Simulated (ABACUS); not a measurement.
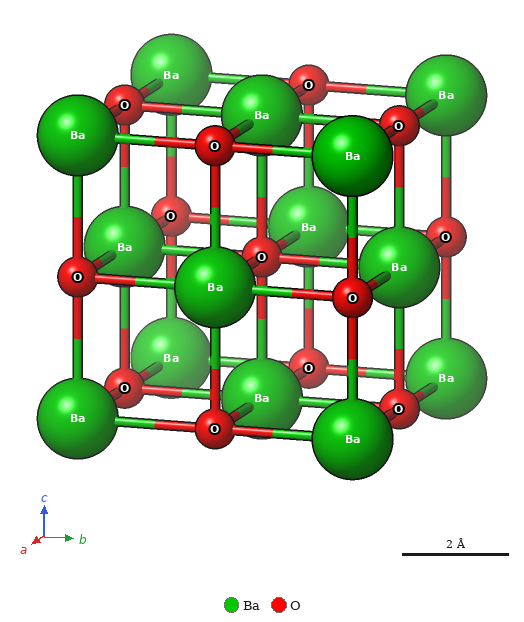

Figure 1. The structure (ball-and-stick view of the cell 4 times as large as that of the calculation, set on its symmetry axes, seen slightly off an axis).

# Band-structure run of BaO (part 1 of 2)

- system: BaO (Fm-3m, 2 atoms in the cell)
- method: Kohn-Sham DFT of a periodic cell, B86bPBE, PseudoDojo NC SR 0.4.1 PBE standard, no spin polarisation (ABACUS 3.10.1)

The structure derives from an entry of the Crystallography Open Database.

### Input
```python
"""ABACUS run from a structure file: ASE reads it, the script writes STRU, KPT and INPUT."""
import re
import subprocess
from ase.io import read
from ase.units import Bohr

atoms = read("POSCAR")
atoms = atoms[(-atoms.numbers).argsort(kind="stable")]  # ABACUS lists atoms element by element
pseudo = {'Ba': 'Ba.upf', 'O': 'O.upf'}
orbital = {}
magmoms = None
kmesh = [6, 6, 6]
params = {
    'suffix': 'BaO',
    'calculation': 'scf',
    'basis_type': 'pw',
    'pseudo_dir': './',
    'symmetry': 1,
    'dft_functional': 'GGA_X_B86_MGC+GGA_C_PBE',
    'ecutwfc': 84,
    'pseudo_rcut': 10,
    'nspin': 1,
    'nbands': 18,
    'ks_solver': 'dav',
    'smearing_method': 'fd',
    'smearing_sigma': 0.00367493,
    'scf_thr': 1e-08,
    'scf_nmax': 100,
    'mixing_type': 'broyden',
    'mixing_beta': 0.7,
    'cal_force': 1,
    'cal_stress': 1,
    'out_chg': 1,
    'kpar': 4,
}

symbols = atoms.get_chemical_symbols()
elements = list(dict.fromkeys(symbols))
lines = ["ATOMIC_SPECIES"] + [f"{e} {atoms.get_masses()[symbols.index(e)]:.4f} {pseudo[e]}" for e in elements]
if orbital:
    lines += ["", "NUMERICAL_ORBITAL"] + [orbital[e] for e in elements]
lines += ["", "LATTICE_CONSTANT", f"{1 / Bohr:.10f}", "", "LATTICE_VECTORS"]
lines += [" ".join(f"{x:.10f}" for x in v) for v in atoms.cell]
lines += ["", "ATOMIC_POSITIONS", "Direct"]
for e in elements:
    lines += ["", e, "0.0", str(symbols.count(e))]
    for i, p in enumerate(atoms.get_scaled_positions(wrap=False)):
        if symbols[i] == e:
            mag = "" if magmoms is None else " mag " + " ".join(str(x) for x in (magmoms[i] if isinstance(magmoms[i], list) else [magmoms[i]]))
            lines.append(" ".join(f"{x:.10f}" for x in p) + " 1 1 1" + mag)
open("STRU", "w").write("\n".join(lines) + "\n")
open("KPT", "w").write("K_POINTS\n0\nGamma\n%d %d %d 0 0 0\n" % tuple(kmesh))
open("INPUT", "w").write("INPUT_PARAMETERS\n" + "".join(f"{k:<20s}{v}\n" for k, v in params.items()))

done = subprocess.run(['mpirun', '-np', '4', 'abacus'])
if done.returncode:
    raise SystemExit(done.returncode)
log = open("OUT.BaO/running_scf.log").read()
print("final energy (eV):", re.findall(r"FINAL_ETOT_IS (\S+)", log))
```

### File POSCAR
```
BaO
1.0
    0.0000000000      2.7500000000      2.7500000000
    2.7500000000      0.0000000000      2.7500000000
    2.7500000000      2.7500000000      0.0000000000
Ba O
1 1
Direct
    0.0000000000      0.0000000000      0.0000000000
    0.5000000000      0.5000000000      0.5000000000
```

### File INPUT
```
INPUT_PARAMETERS
suffix              BaO
calculation         scf
basis_type          pw
pseudo_dir          ./
symmetry            1
dft_functional      GGA_X_B86_MGC+GGA_C_PBE
ecutwfc             84
pseudo_rcut         10
nspin               1
nbands              18
ks_solver           dav
smearing_method     fd
smearing_sigma      0.00367493
scf_thr             1e-08
scf_nmax            100
mixing_type         broyden
mixing_beta         0.7
cal_force           1
cal_stress          1
out_chg             1
kpar                4
```

### File STRU
```
ATOMIC_SPECIES
Ba 137.3270 Ba.upf
O 15.9990 O.upf

LATTICE_CONSTANT
1.8897261258

LATTICE_VECTORS
0.0000000000 2.7500000000 2.7500000000
2.7500000000 0.0000000000 2.7500000000
2.7500000000 2.7500000000 0.0000000000

ATOMIC_POSITIONS
Direct

Ba
0.0
1
0.0000000000 0.0000000000 -0.0000000000 1 1 1

O
0.0
1
0.5000000000 0.5000000000 0.5000000000 1 1 1
```

### File KPT
```
K_POINTS
0
Gamma
6 6 6 0 0 0
```

Machine: 4 threads of Intel Xeon (Sapphire Rapids), 16 GiB of memory available, shared host.

Launched with:
```bash
OMP_NUM_THREADS=1 python run_abacus.py > log
```

### What the program printed
```
ABACUS v3.10.1

               Atomic-orbital Based Ab-initio Computation at UStc

 ------------------------------------------------------------------------------------

 READING GENERAL INFORMATION
                           global_out_dir = OUT.BaO/
                           global_in_card = INPUT
                               pseudo_dir = ./
                              orbital_dir =
                                    DSIZE = 4
                                    GSIZE = 1

 READING UNITCELL INFORMATION
                                    ntype = 2
                  lattice constant (Bohr) = 1.88973
              lattice constant (Angstrom) = 1

 READING ATOM TYPE 1
                               atom label = Ba
                      L=0, number of zeta = 1
                      L=1, number of zeta = 1
                      L=2, number of zeta = 1
             number of atom for this type = 1

 READING ATOM TYPE 2
                               atom label = O
                      L=0, number of zeta = 1
                      L=1, number of zeta = 1
                      L=2, number of zeta = 1
             number of atom for this type = 1

                        TOTAL ATOM NUMBER = 2
DIRECT COORDINATES
    atom                   x                   y                   z     mag                  vx                  vy                  vz
taud_Ba1            0.0000000000        0.0000000000        0.0000000000  0.0000        0.0000000000        0.0000000000        0.0000000000
taud_O1            0.5000000000        0.5000000000        0.5000000000  0.0000        0.0000000000        0.0000000000        0.0000000000

                          Volume (Bohr^3) = 280.689
                             Volume (A^3) = 41.5937

 Lattice vectors: (Cartesian coordinate: in unit of a_0)
                   +0               +2.75               +2.75
                +2.75                  +0               +2.75
                +2.75               +2.75                  +0
 Reciprocal vectors: (Cartesian coordinate: in unit of 2 pi/a_0)
            -0.181818           +0.181818           +0.181818
            +0.181818           -0.181818           +0.181818
            +0.181818           +0.181818           -0.181818
 The esolver type has been set to : ksdft_pw

                PAO radial cut off (Bohr) = 10

 Read in pseudopotential file is Ba.upf
                     pseudopotential type = NC
          exchange-correlation functional = PBE
                 nonlocal core correction = 1
                        valence electrons = 10
                                     lmax = 2
                           number of zeta = 3
                     number of projectors = 6
                           L of projector = 0
                           L of projector = 0
                           L of projector = 1
                           L of projector = 1
                           L of projector = 2
                           L of projector = 2
 XC functional updated to : GGA_X_B86_MGC+GGA_C_PBE
          exchange-correlation functional = GGA_X_B86_MGC+GGA_C_PBE
                PAO radial cut off (Bohr) = 10

 Read in pseudopotential file is O.upf
                     pseudopotential type = NC
          exchange-correlation functional = PBE
                 nonlocal core correction = 1
                        valence electrons = 6
                                     lmax = 2
                           number of zeta = 2
                     number of projectors = 5
                           L of projector = 0
                           L of projector = 0
                           L of projector = 1
                           L of projector = 1
                           L of projector = 2
 XC functional updated to : GGA_X_B86_MGC+GGA_C_PBE
          exchange-correlation functional = GGA_X_B86_MGC+GGA_C_PBE
     initial pseudo atomic orbital number = 9

 SETUP THE ELECTRONS NUMBER
            electron number of element Ba = 10
      total electron number of element Ba = 10
             electron number of element O = 6
       total electron number of element O = 6
            AUTOSET number of electrons:  = 16
                           occupied bands = 8
                                   NBANDS = 18
                                   NLOCAL = 18

%%%%%%%%%%%%%%%%%%%%%%%%%%%%%%%%%%%%%%%%%%%%%%%%%%%%%%%%%%%%%%%%%%%%%%%%%%%%%%%%%%%%%%%%%%%%%%%%%%%%%%%%%%
 Warning: the number of valence electrons in pseudopotential > 2 for Ba: [Xe] 6s2
 Pseudopotentials with additional electrons can yield (more) accurate outcomes, but may be less efficient.
 If you're confident that your chosen pseudopotential is appropriate, you can safely ignore this warning.
%%%%%%%%%%%%%%%%%%%%%%%%%%%%%%%%%%%%%%%%%%%%%%%%%%%%%%%%%%%%%%%%%%%%%%%%%%%%%%%%%%%%%%%%%%%%%%%%%%%%%%%%%%

 SETUP THE PLANE WAVE BASIS
 energy cutoff for charge/potential (unit:Ry) = 336
            fft grid for charge/potential = [ 45, 45, 45 ]
                        fft grid division = [ 1, 1, 1 ]
        big fft grid for charge/potential = [ 45, 45, 45 ]
                                     nbxx = 91125
                                     nrxx = 91125

 SETUP PLANE WAVES FOR CHARGE/POTENTIAL
                    number of plane waves = 29123
                         number of sticks = 1261

 PARALLEL PW FOR CHARGE/POTENTIAL
     PROC   COLUMNS(POT)             PW
        1           1261          29123
 --------------- sum -------------------
        1           1261          29123
                            number of |g| = 309
                                  max |g| = 30.281
                                  min |g| = 0

----------- Double Check Mixing Parameters Begin ------------
mixing_type: broyden
mixing_beta: 0.7
mixing_gg0: 1
mixing_gg0_min: 0.1
mixing_ndim: 8
----------- Double Check Mixing Parameters End ------------

 LATTICE VECTORS: (CARTESIAN COORDINATE: IN UNIT OF A0)
                   +0               +2.75               +2.75
                +2.75                  +0               +2.75
                +2.75               +2.75                  +0
                       right hand lattice = 1
                                   NORM_A = 3.88909
                                   NORM_B = 3.88909
                                   NORM_C = 3.88909
                           ALPHA (DEGREE) = 60
                           BETA  (DEGREE) = 60
                           GAMMA (DEGREE) = 60

 The lattice vectors have been changed (STRU_SIMPLE.cif)

(for optimal symmetric configuration:)
                             BRAVAIS TYPE = 3
                     BRAVAIS LATTICE NAME = 03. Cubic F (face-centered)
                                    ibrav = 3
                                    IBRAV = 3
                                  BRAVAIS = FACE CENTERED CUBIC
                       LATTICE CONSTANT A = 5.5
Original cell was already a primitive cell.
                        ROTATION MATRICES = 48
              PURE POINT GROUP OPERATIONS = 48
                   SPACE GROUP OPERATIONS = 48
                              POINT GROUP = O_h
               POINT GROUP IN SPACE GROUP = O_h

 SETUP K-POINTS
                                    nspin = 1
                   Input type of k points = Monkhorst-Pack(Gamma)
                                   nkstot = 216
                       right hand lattice = 1
(for reciprocal lattice: )
                             BRAVAIS TYPE = 2
                     BRAVAIS LATTICE NAME = 02. Cubic I (body-centered)
                                    ibrav = 2
                       right hand lattice = 1
(for k-lattice: )
                             BRAVAIS TYPE = 2
                     BRAVAIS LATTICE NAME = 02. Cubic I (body-centered)
                                    ibrav = 2
                       right hand lattice = 1
                        ROTATION MATRICES = 48
                               nkstot_ibz = 16
K-POINTS REDUCTION ACCORDING TO SYMMETRY
     IBZ    DIRECT_X    DIRECT_Y    DIRECT_Z  WEIGHT  ibz2bz
       1  0.00000000  0.00000000  0.00000000  0.0046       0
       2  0.16666667  0.16666667  0.16666667  0.0370       1
       3  0.33333333  0.33333333  0.33333333  0.0370       2
       4  0.50000000  0.50000000  0.50000000  0.0185       3
       5  0.16666667  0.16666667  0.00000000  0.0278       7
       6  0.33333333  0.33333333  0.16666667  0.1111       8
       7  0.50000000  0.50000000  0.33333333  0.1111       9
       8  0.50000000  0.33333333  0.33333333  0.1111      10
       9  0.33333333  0.16666667  0.16666667  0.0556      11
      10  0.33333333  0.33333333  0.00000000  0.0278      14
      11  0.50000000  0.50000000  0.16666667  0.1111      15
      12 -0.33333333  0.33333333  0.33333333  0.0556      16
      13  0.50000000  0.50000000  0.00000000  0.0139      21
      14  0.50000000  0.33333333  0.16666667  0.1111      51
      15  0.50000000  0.33333333 -0.33333333  0.1111      52
      16  0.50000000  0.33333333 -0.16666667  0.0556      58

                               nkstot now = 16
[... K-POINTS DIRECT COORDINATES: 16 rows ...]

           k-point number in this process = 4
       minimum distributed K point number = 4
[... stars of the k points ...]

[... K-POINTS CARTESIAN COORDINATES: 4 rows ...]

[... K-POINTS DIRECT COORDINATES: 4 rows ...]

 SETUP PLANE WAVES FOR WAVE FUNCTIONS
     energy cutoff for wavefunc (unit:Ry) = 84
              fft grid for wave functions = [ 45, 45, 45 ]
                    number of plane waves = 4285
                         number of sticks = 349

 PARALLEL PW FOR WAVE FUNCTIONS
     PROC   COLUMNS(POT)             PW
        1            349           4285
 --------------- sum -------------------
        1            349           4285

 SETUP NONLOCAL PSEUDOPOTENTIALS IN PLANE WAVE BASIS
 Ba non-local projectors:
 projector 1 L=0
 projector 2 L=0
 projector 3 L=1
 projector 4 L=1
 projector 5 L=2
 projector 6 L=2
 O non-local projectors:
 projector 1 L=0
 projector 2 L=0
 projector 3 L=1
 projector 4 L=1
 projector 5 L=2
      TOTAL NUMBER OF NONLOCAL PROJECTORS = 31

 Init Non-Local PseudoPotential table :
 Init Non-Local-Pseudopotential done.

                                     npwx = 3695

 Make real space PAO into reciprocal space.
       max mesh points in Pseudopotential = 1001
     dq(describe PAO in reciprocal space) = 0.01
                                    max q = 1104

 number of pseudo atomic orbitals for Ba is 3
WARNING: norm of atomic wavefunction # 3 of atomic type Ba is 0.995853, renormalized

 number of pseudo atomic orbitals for O is 2

 -------------------------------------------
 SELF-CONSISTENT
 -------------------------------------------
                                 init_chg = atomic

 PW ALGORITHM --------------- ION=   1  ELEC=   1--------------------------------

 Density error is 0.751838276685
                          Error Threshold = 0.01
```
